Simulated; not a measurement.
```xyz
12
Lattice="4.8185 0.0000 0.0000 0.0000 4.8185 0.0000 0.0000 0.0000 4.8185" Properties=species:S:1:pos:R:3 pbc="T T T"
Zr    0.0000    0.0000    0.0000
Zr    2.4092    2.4092    0.0000
Zr    2.4092    0.0000    2.4092
Zr    0.0000    2.4092    2.4092
H     1.2046    1.2046    1.2046
H     3.6138    3.6138    1.2046
H     3.6138    1.2046    3.6138
H     1.2046    3.6138    3.6138
H     3.6138    1.2046    1.2046
H     1.2046    3.6138    1.2046
H     1.2046    1.2046    3.6138
H     3.6138    3.6138    3.6138
```

Space group Fm-3m; a cell that goes back to a database of computed crystals (as listed there, or changed since), not necessarily the ambient phase; computed pressure about 13 GPa in this cell.

Level of theory: Kohn-Sham DFT of a periodic cell, exchange-only PBE, spin-orbit coupling, built-in PAW.

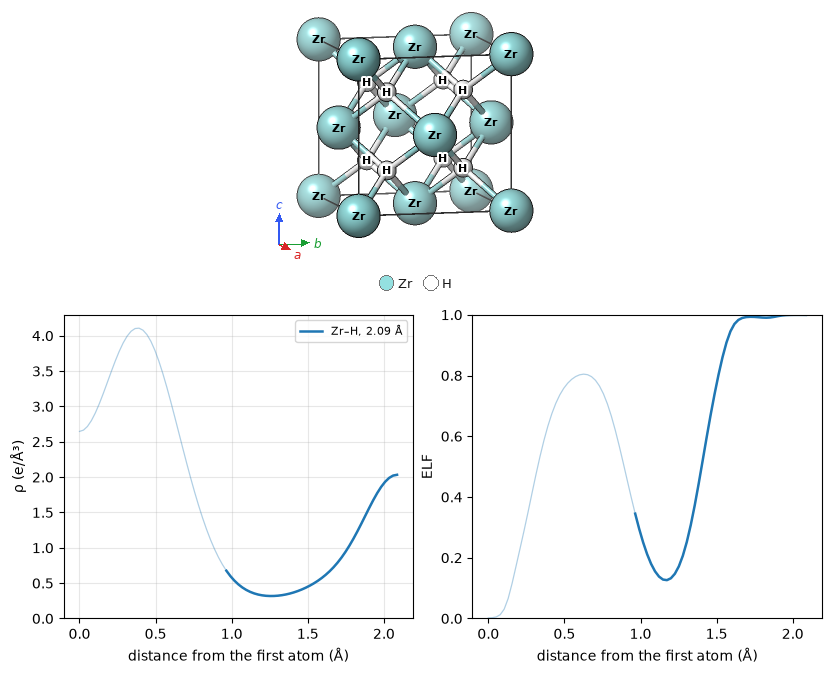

ZrH$_{2}$. Valence pseudo-density and ELF along straight lines between neighbouring atoms. Thin, pale parts lie inside the atomic spheres. The structure is drawn too.

In a PAW calculation such maps are meaningful between the atoms, not at the nuclei.

### What can be read from the curves?

Zr–H (2.09 Å): ρ at the midpoint is about 0.48 e/Å³; the ELF climbs to about 1 towards the hydrogen.

The run behind this (3 atoms in its input) needed 12 s of wall time on 2 threads of Arm Neoverse V2. The host was shared, and the program was a development build.
